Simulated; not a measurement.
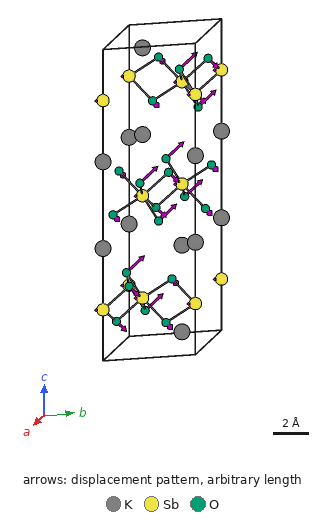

One vibrational mode of a crystal of KSbO3 at the zone centre. The purple arrows give the relative displacements of the atoms. Style: ball-and-stick. Shown: the conventional cell (3 times the calculation's cell), slightly off an axis. Lengths and directions refer to the drawn axes. Only the shorter bonds are drawn.

Level of theory: DFT PBE, scalar-relativistic, plane waves, PAW. Set-up: plane-wave cutoff 420 eV; k-point mesh 6 × 6 × 6; occupations gaussian; smearing width 0.05 eV; no spin polarisation.

Frequencies are those without the non-analytic (LO–TO) term.

What mode is this, and where does it lie in the spectrum?

Answer. This is the E_u mode (doubly degenerate; one member of the set is drawn) at 284 cm⁻¹, optical level 9 of 18, counted from below, infrared-active by symmetry. The K atoms hardly move; the kinetic energy is shared as O 87 %, Sb 13 %.

Time and hardware: the PBE phonon run behind this took 8 min on 2 threads of Arm Neoverse V1, with a peak memory of 0.99 GiB. The host was shared, and the program was a development build.
